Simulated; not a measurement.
**Se: band-structure calculation (part 2 of 2)**

Continued. System: Se (6 atoms in the cell). Method: DFT, PBE, all-electron LAPW, scalar-relativistic, no spin polarisation; 6×6×6 k-mesh, Fermi–Dirac smearing of 0.01 eV. The structure derives from an entry of the Crystallography Open Database.

Geometry of the input (Å; fractional positions):
```
5.6810  3.2799  1.4763
-5.6810  3.2799  1.4763
0.0000  -6.5599  1.4763
Se 0.2807  0.1625  0.9182
Se 0.9182  0.2807  0.1625
Se 0.1625  0.9182  0.2807
Se 0.7193  0.8375  0.0818
Se 0.0818  0.7193  0.8375
Se 0.8375  0.0818  0.7193
```

## The program's output, continued
```
  k-point 39: bands = ["-201.1756", "-201.1755", "-201.1755", "-201.1752", "-201.1752", "-201.1751", "-140.7580", "-140.7572", "-140.7572", "-140.7554", "-140.7554", "-140.7545", "-140.7023", "-140.7017", "-140.7017", "-140.7005", "-140.7005", "-140.7000", "-140.4666", "-140.4666", "-140.4666", "-140.4665", "-140.4665", "-140.4665", "-41.0506", "-41.0268", "-41.0268", "-40.9972", "-40.9963", "-40.9963", "-40.9786", "-40.9786", "-40.9751", "-40.9602", "-40.9602", "-40.9297", "-40.8059", "-40.8041", "-40.8041", "-40.8009", "-40.8009", "-40.8004", "-40.7631", "-40.7616", "-40.7616", "-40.7589", "-40.7589", "-40.7576", "-40.7344", "-40.7198", "-40.7198", "-40.7023", "-40.7023", "-40.6963", "-8.2195", "-7.2230", "-7.2230", "-4.8170", "-4.8170", "-2.5434", "1.7358", "2.1375", "2.1375", "3.0238", "3.4929", "3.4929", "3.7208", "5.5200", "5.5200", "5.7616", "5.7616", "7.0626", "8.5051", "8.5051", "8.9368", "10.6182", "11.3017", "11.3017", "14.0103", "14.0103", "14.6859", "15.8260", "16.3962", "16.7599", "16.7599", "16.7974", "16.7974"]
--- Löwdin populations: 6 sites ---
  site symbol       q [e]
     0     Se     33.9443
     1     Se     33.9443
     2     Se     33.9443
     3     Se     33.9443
     4     Se     33.9443
     5     Se     33.9443
  spilling = 0.001639 (of n_electrons = 204.000000)
```

## File dos.tsv
```
# E-E_F[eV]	g_bin_mean(E)[states/eV]	N(E)
# format = dft-dos/2
# fermi_ev = 7.657257
# fermi_mp_grid = 6 6 6
# fermi_mp_shift = 0 0 0
# g_bin_mean(E): the states in a bin one row spacing wide, centred on E, divided by that spacing. States that the method places at a single energy (under output.dos.method: tetrahedron, those of a tetrahedron whose four corners have one energy) are counted whole in the row whose bin holds that energy (on the edge of two bins, in the lower row). The sum of g_bin_mean over a run of rows, times the row spacing, is the number of states from half a spacing under the first of them to half a spacing over the last (a plain sum, not the trapezoid rule).
-14.000000	0.000000e0	1.140000e2
-13.800000	0.000000e0	1.140000e2
-13.600000	0.000000e0	1.140000e2
-13.400000	0.000000e0	1.140000e2
-13.200000	0.000000e0	1.140000e2
-13.000000	0.000000e0	1.140000e2
-12.800000	0.000000e0	1.140000e2
-12.600000	1.080149e0	1.140000e2
-12.400000	9.751369e0	1.155674e2
-12.200000	6.850086e0	1.167816e2
-12.000000	2.318396e0	1.180000e2
-11.800000	0.000000e0	1.180000e2
-11.600000	0.000000e0	1.180000e2
-11.400000	0.000000e0	1.180000e2
-11.200000	0.000000e0	1.180000e2
-11.000000	5.536189e-1	1.180008e2
-10.800000	2.831171e0	1.183630e2
-10.600000	3.738660e0	1.190506e2
-10.400000	2.573121e0	1.197711e2
-10.200000	3.034299e-1	1.200000e2
-10.000000	0.000000e0	1.200000e2
-9.800000	0.000000e0	1.200000e2
-9.600000	0.000000e0	1.200000e2
-9.400000	0.000000e0	1.200000e2
-9.200000	0.000000e0	1.200000e2
-9.000000	0.000000e0	1.200000e2
-8.800000	0.000000e0	1.200000e2
-8.600000	0.000000e0	1.200000e2
-8.400000	0.000000e0	1.200000e2
-8.200000	0.000000e0	1.200000e2
-8.000000	0.000000e0	1.200000e2
-7.800000	0.000000e0	1.200000e2
-7.600000	0.000000e0	1.200000e2
-7.400000	0.000000e0	1.200000e2
-7.200000	0.000000e0	1.200000e2
-7.000000	0.000000e0	1.200000e2
-6.800000	0.000000e0	1.200000e2
-6.600000	0.000000e0	1.200000e2
-6.400000	0.000000e0	1.200000e2
-6.200000	6.290633e-2	1.200000e2
-6.000000	8.464939e0	1.204501e2
-5.800000	3.631890e0	1.219944e2
-5.600000	4.627750e0	1.230215e2
-5.400000	4.220189e0	1.237188e2
-5.200000	4.877369e0	1.246994e2
-5.000000	5.157339e0	1.256475e2
-4.800000	6.345930e0	1.269621e2
-4.600000	3.189920e0	1.278876e2
-4.400000	3.203162e0	1.283933e2
-4.200000	3.584119e0	1.291594e2
-4.000000	3.224197e0	1.297425e2
-3.800000	5.160396e0	1.306944e2
-3.600000	5.276777e0	1.315895e2
-3.400000	4.576564e0	1.327569e2
-3.200000	2.001065e0	1.333362e2
-3.000000	1.783409e0	1.336984e2
-2.800000	6.120787e-1	1.339967e2
-2.600000	0.000000e0	1.340000e2
-2.400000	1.585813e0	1.340815e2
-2.200000	4.460997e0	1.346299e2
-2.000000	5.339268e0	1.357406e2
-1.800000	8.449341e0	1.370930e2
-1.600000	8.999028e0	1.388081e2
-1.400000	7.911218e0	1.406722e2
-1.200000	5.338084e0	1.418626e2
-1.000000	4.827346e0	1.429703e2
-0.800000	2.845266e0	1.437468e2
-0.600000	2.436387e-1	1.440000e2
-0.400000	0.000000e0	1.440000e2
-0.200000	0.000000e0	1.440000e2
0.000000	0.000000e0	1.440000e2
0.200000	0.000000e0	1.440000e2
0.400000	0.000000e0	1.440000e2
0.600000	3.593836e-1	1.440000e2
0.800000	5.915045e0	1.444340e2
1.000000	3.835192e0	1.457428e2
1.200000	4.459025e0	1.464651e2
1.400000	3.678153e0	1.473015e2
1.600000	4.236031e0	1.480038e2
1.800000	4.695383e0	1.489788e2
2.000000	2.718348e0	1.498452e2
2.200000	1.600353e0	1.500013e2
2.400000	7.356436e0	1.509941e2
2.600000	6.370101e0	1.523463e2
2.800000	5.794875e0	1.536360e2
3.000000	5.654767e0	1.548318e2
3.200000	2.307922e0	1.556256e2
3.400000	9.324748e-1	1.559128e2
3.600000	8.650893e-2	1.559995e2
3.800000	0.000000e0	1.560000e2
4.000000	0.000000e0	1.560000e2
4.200000	0.000000e0	1.560000e2
4.400000	0.000000e0	1.560000e2
4.600000	0.000000e0	1.560000e2
4.800000	2.585777e-2	1.560000e2
5.000000	8.495912e-1	1.560382e2
5.200000	1.445694e0	1.563302e2
5.400000	1.612097e0	1.565973e2
5.600000	2.755676e0	1.570608e2
5.800000	3.134292e0	1.576259e2
6.000000	4.487425e0	1.584343e2
6.200000	4.701349e0	1.593419e2
6.400000	3.726536e0	1.601953e2
6.600000	4.763286e0	1.610366e2
6.800000	3.734600e0	1.619118e2
7.000000	3.972056e0	1.625992e2
7.200000	4.333635e0	1.635118e2
7.400000	4.780106e0	1.643204e2
7.600000	5.383174e0	1.654803e2
7.800000	6.086395e0	1.664817e2
8.000000	4.435329e0	1.676735e2
```

## File populations.tsv
```
# site	symbol	l	j	q
# orbitals = lowdin
# n_electrons = 204.000000
# spilling = 0.001639
# projection_atom_Se: 1s2 2s2 2p6 3s2 3p6 3d10 4s2 4p4
0	Se	0_1S	-	1.999998
0	Se	0_2S	-	1.999916
0	Se	0_3S	-	1.998116
0	Se	0_4S	-	1.890744
0	Se	1_2P	-	5.999998
0	Se	1_3P	-	5.999362
0	Se	1_4P	-	4.056544
0	Se	2_3D	-	9.999609
1	Se	0_1S	-	1.999998
1	Se	0_2S	-	1.999916
1	Se	0_3S	-	1.998116
1	Se	0_4S	-	1.890744
1	Se	1_2P	-	5.999998
1	Se	1_3P	-	5.999362
1	Se	1_4P	-	4.056544
1	Se	2_3D	-	9.999609
2	Se	0_1S	-	1.999998
2	Se	0_2S	-	1.999916
2	Se	0_3S	-	1.998116
2	Se	0_4S	-	1.890744
2	Se	1_2P	-	5.999998
2	Se	1_3P	-	5.999362
2	Se	1_4P	-	4.056544
2	Se	2_3D	-	9.999609
3	Se	0_1S	-	1.999998
3	Se	0_2S	-	1.999916
3	Se	0_3S	-	1.998116
3	Se	0_4S	-	1.890744
3	Se	1_2P	-	5.999998
3	Se	1_3P	-	5.999362
3	Se	1_4P	-	4.056544
3	Se	2_3D	-	9.999609
4	Se	0_1S	-	1.999998
4	Se	0_2S	-	1.999916
4	Se	0_3S	-	1.998116
4	Se	0_4S	-	1.890744
4	Se	1_2P	-	5.999998
4	Se	1_3P	-	5.999362
4	Se	1_4P	-	4.056544
4	Se	2_3D	-	9.999609
5	Se	0_1S	-	1.999998
5	Se	0_2S	-	1.999916
5	Se	0_3S	-	1.998116
5	Se	0_4S	-	1.890744
5	Se	1_2P	-	5.999998
5	Se	1_3P	-	5.999362
5	Se	1_4P	-	4.056544
5	Se	2_3D	-	9.999609
```

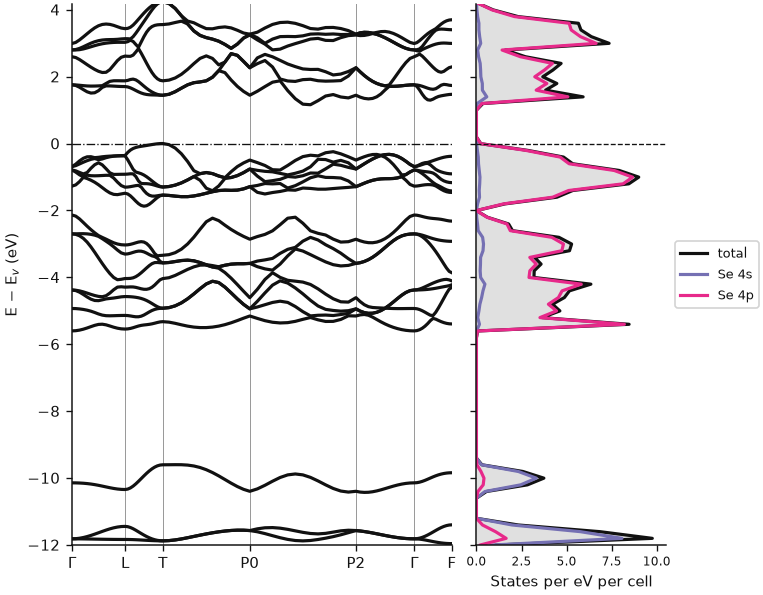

*Band structure along Γ–L–T–P0–P2–Γ–F and density of states (projected on atomic shells), with energies from the valence-band top.*

There is a gap of 1.16 eV on this path, indirect, from T to between P0 and P2.

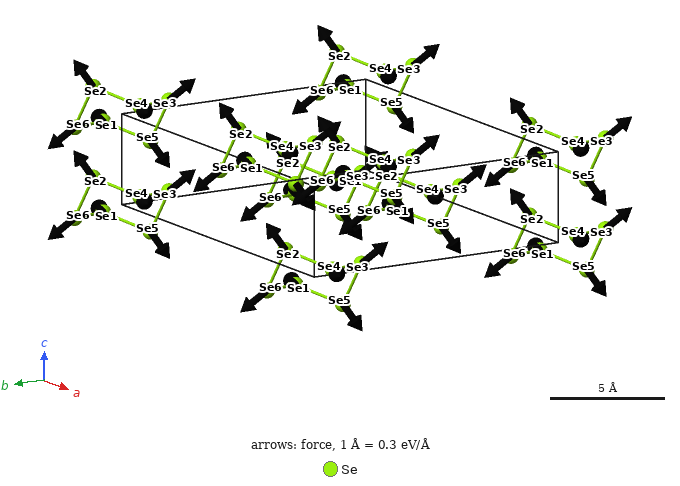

*Forces on the atoms as black arrows (ball-and-stick view of the cell 3 times as large as that of the calculation, set on its symmetry axes, seen at an oblique angle; atoms are numbered from 1 in the order of the input).*

The largest act on all 6 Se atoms (0.46 eV/Å). The geometry is not a stationary point of this energy.

## Summary

| quantity | value |
| --- | --- |
| outcome | converged |
| space group (tolerance 0.01 Å) | R-3 (148) |
| electrons in bands (core shells apart) | 144 |
| free energy | −396753.6925 eV |
| Fermi energy | 7.657 eV |
| gap on the k-point mesh | 1.21 eV |
| pressure | 2.68 GPa |
| largest force (length of the vector) | 0.463 eV/Å |
| hardware | 2 threads of Intel Xeon (Granite Rapids), 64 GiB of memory available, shared host |
| wall time | 71 s (CPU time 2.3 min) |
| peak memory | 1 GiB |
